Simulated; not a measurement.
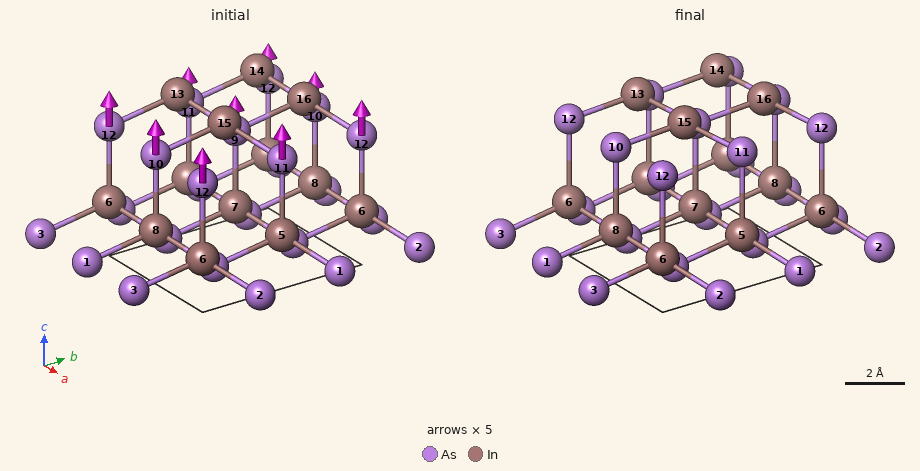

The structure of a slab of composition InAs (cut from the F-43m phase) before (left) and after (right) a constrained relaxation, at one scale. The purple arrows give the displacements, 5 times their true length.

A ball-and-stick model of the cell of the calculation, outlined in the plane, without the vacuum (origin shifted), seen slightly off an axis.

Case: clean slab, lower planes held. The slab is the (1 1 1) face of InAs. 8 atoms are held fixed.

Computed with DFT PBE, scalar-relativistic, plane waves, PAW.

The input:
```yaml
crystal:
  lattice:
    - [8.7493989414, 0.0, 0.0]
    - [-4.3746994707, 7.5772017511, 0.0]
    - [0.0, 0.0, 20.4649089505]
  atoms:
    - { symbol: As, position: [0.5, 0.0, 0.3909130512] }
    - { symbol: As, position: [0.5, 0.5, 0.3909130512] }
    - { symbol: As, position: [0.0, 0.0, 0.3909130512] }
    - { symbol: As, position: [0.0, 0.5, 0.3909130512] }
    - { symbol: In, position: [0.1666666667, 0.8333333333, 0.4345478307] }
    - { symbol: In, position: [0.1666666667, 0.3333333333, 0.4345478307] }
    - { symbol: In, position: [0.6666666667, 0.8333333333, 0.4345478307] }
    - { symbol: In, position: [0.6666666667, 0.3333333333, 0.4345478307] }
    - { symbol: As, position: [0.6666666667, 0.8333333333, 0.5654521693] }
    - { symbol: As, position: [0.6666666667, 0.3333333333, 0.5654521693] }
    - { symbol: As, position: [0.1666666667, 0.8333333333, 0.5654521693] }
    - { symbol: As, position: [0.1666666667, 0.3333333333, 0.5654521693] }
    - { symbol: In, position: [0.3333333333, 0.6666666667, 0.6090869488] }
    - { symbol: In, position: [0.3333333333, 0.1666666667, 0.6090869488] }
    - { symbol: In, position: [0.8333333333, 0.6666666667, 0.6090869488] }
    - { symbol: In, position: [0.8333333333, 0.1666666667, 0.6090869488] }
basis:
  ecutwfc: 420
kpoints:
  mp_grid: { grid: [3, 3, 1] }
hamiltonian:
  xc: pbe
scf:
  occupations: { method: gaussian, width: 0.1 }
output:
  forces: true
  eigenvalues: true
  write_density: true
  write_potential: true
  elf: true
  volumetric_format: npy
relax:
  adjacent_minimum: "off"
  f_tol: 0.03
  max_steps: 70
  constraints: [{ sites: [0, 1, 2, 3, 4, 5, 6, 7] }]
efield:
  axis: 3
  dipole_correction: true
  ramp_width: 0.04
```

Launched with:
```bash
dft run input.yaml --threads 4 --pin off --max-ram 10240MiB --backend cpu --events-out ev --progress --plain --runs-dir out
```

> What changed between the two?

The largest moves, 0.25 Å, are those of As9, As10, As11 and As12. As10 goes along the normal (+c). By element the largest moves are As 0.25 Å, In 0.01 Å. The cell stays as it was. Some distances before and after: In5–As11 2.679 → 2.930 Å, As10–In14 2.679 → 2.608 Å. Among the angles between lasting bonds that change: In8–As10–In14 109.5° → 104.5°, In14–As10–In15 109.5° → 114.0°, As9–In13–As11 109.5° → 114.0°. After 2 geometry steps the energy has fallen by 0.412 eV per cell of the calculation. Largest force component left free by the constraints: 0.97 eV/Å at the start, 0.022 eV/Å at the end.

Time and hardware: a run of the PBE relaxation behind this (16 atoms in its input) needed 1.7 min on 4 threads of Intel Xeon Platinum 8259CL (Skylake/Cascade Lake), with a peak memory of 2.6 GiB. The host was shared, so the time is rough. The program was a development build.
